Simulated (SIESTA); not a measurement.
**Si: 7 runs along one coordinate**

System: Si (1 atom in the cell).
Method: Kohn-Sham DFT of a periodic cell, LDA, PseudoDojo 0.4 standard, converted to PSML, no spin polarisation (SIESTA 5.4.2).

The 7 runs differ only in the geometry, by an even scaling of the cell at fixed fractional positions. The structure derives from a Materials Project entry.

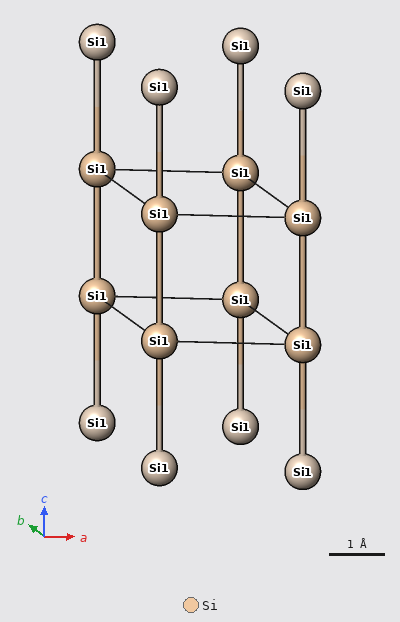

Figure 1. The structure of run 4 (ball-and-stick view of the cell of the calculation, seen at an oblique angle; neighbours outside the cell are drawn fainter; atoms are numbered from 1 in the order of the input).

**Input of run 4**
```
SystemName                      Si
SystemLabel                     Si
NumberOfSpecies                 1
NumberOfAtoms                   1
%block ChemicalSpeciesLabel
  1  14 Si
%endblock ChemicalSpeciesLabel

LatticeConstant                 1.0 Ang
%block LatticeVectors
     2.6205428149     0.0000000000     0.0000000000
    -1.3102714075     2.2694566494     0.0000000000
     0.0000000000     0.0000000000     2.4663543900
%endblock LatticeVectors
AtomicCoordinatesFormat         Fractional
%block AtomicCoordinatesAndAtomicSpecies
     0.0000000000     0.0000000000     0.0000000000  1  Si
%endblock AtomicCoordinatesAndAtomicSpecies

%block kgrid.MonkhorstPack
   12   0   0  0.0
    0  12   0  0.0
    0   0  11  0.0
%endblock kgrid.MonkhorstPack
XC.Functional                   LDA
XC.Authors                      PW92
PAO.BasisSize                   DZP
PAO.EnergyShift                 0.003 Ry
Mesh.Cutoff                     500 Ry
OccupationFunction              FD
ElectronicTemperature           0.05 eV
MaxSCFIterations                120
SCF.MustConverge                false
SCF.Mixer.Method                Pulay
SCF.Mixer.Weight                0.25
SCF.Mixer.History               8
SCF.DM.Tolerance                5.0e-05
SCF.H.Tolerance                 1.0e-03 eV
WriteForces                     true
Charge.Mulliken                 end
BandLinesScale                  ReciprocalLatticeVectors
%block BandLines
    1    0.000000   0.000000   0.000000  \Gamma
   10    0.500000   0.000000   0.000000  M
    6    0.333333   0.333333   0.000000  K
   11    0.000000   0.000000   0.000000  \Gamma
    9    0.000000   0.000000   0.500000  A
   10    0.500000   0.000000   0.500000  L
    6    0.333333   0.333333   0.500000  H
   11    0.000000   0.000000   0.500000  A
    1    0.500000   0.000000   0.500000  L
    9    0.500000   0.000000   0.000000  M
    1    0.333333   0.333333   0.000000  K
    9    0.333333   0.333333   0.500000  H
%endblock BandLines
```

Command:
```bash
siesta Si.fdf > Si.out 2>&1
```

Lattice vectors (Å) and fractional positions of run 4:
```
   2.620543    0.000000    0.000000
  -1.310271    2.269457    0.000000
   0.000000    0.000000    2.466354
Si  0.000000  0.000000  0.000000
```

Run 3 has the same physical settings and fractional positions; its lattice vectors (Å) are:
```
   2.602955    0.000000    0.000000
  -1.301477    2.254225    0.000000
   0.000000    0.000000    2.449801
```

**Results, with one run withheld**

```csv
run,volume per atom (Å³),"free energy per atom, from the lowest run given (meV)",pressure (GPa)
1,13.788,17.68,7.38
2,14.081,6.90,4.46
3,14.375,?,?
4,14.668,0.00,−0.47
5,14.961,2.81,−2.55
6,15.255,9.23,−4.39
7,15.548,18.80,−6.02
```

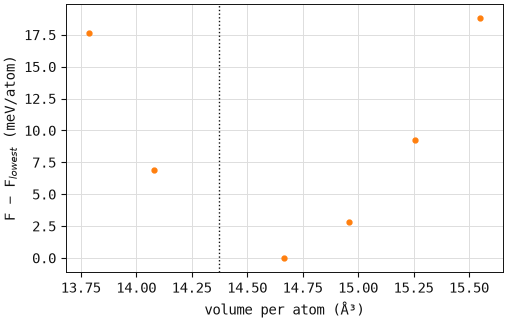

Figure 2. Free energy per atom of the runs given; the dotted line marks run 3.

Estimate the energy of run 3 from the others.

A cubic polynomial in V^(−2/3) (the Birch–Murnaghan form), fitted to the 6 runs given, misses them by at most 0.01 meV per atom. With x = V^(−2/3) − 0.16668 Å⁻², it reads F = 0.094645 − 570.34 x + 4.0768e+05 x² + 1.0053e+06 x³ (meV per atom). At run 3 it gives 1.18 meV per atom, and the run itself gives 1.20. The slope of the fit gives a pressure −dF/dV of 1.83 GPa there, and the run prints 1.84 GPa. The fit has its minimum at 14.603 Å³ per atom, where V d²F/dV² gives 112 GPa. Cell shape and fractional positions are held, so this is the stiffness under even scaling; the relaxed bulk modulus wasn't computed.

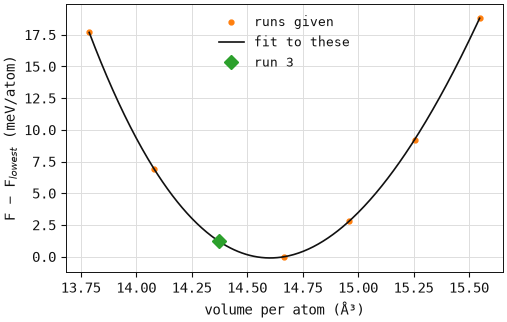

Figure 3. The fit and the withheld run.

**Some lines of the output (run 3)**
```
[...]
outcell: Cell volume (Ang**3)        :     14.3746
stepf: Fermi-Dirac step function
siesta: Etot    =      -115.652515
siesta: FreeEng =      -115.655718
        iscf     Eharris(eV)        E_KS(eV)     FreeEng(eV)     dDmax    Ef(eV) dHmax(eV)
siesta: E_KS(eV) =             -115.6545
siesta: E_KS - E_eggbox =      -115.6545
siesta: Etot    =      -115.654455
siesta: FreeEng =      -115.657575
siesta:         Fermi =      -5.901880
siesta: Cell volume =         14.374565 Ang**3
    Orbital volume contribution        =           1.137899 eV
```

Notes: Points of doubt noted for this run: mulliken charges of long orbitals. With a small basis of atomic orbitals these values can differ much from converged plane-wave results.

Wall time of the runs: LDA single point (6 runs), 17 to 22 s each; LDA band structure, 22 s. They ran on one thread of Arm Neoverse V2. Launch command of the longest: `siesta < Si.fdf > Si.out 2>&1`. Each time covers all that its run computed. The hosts were shared, so the times are rough.
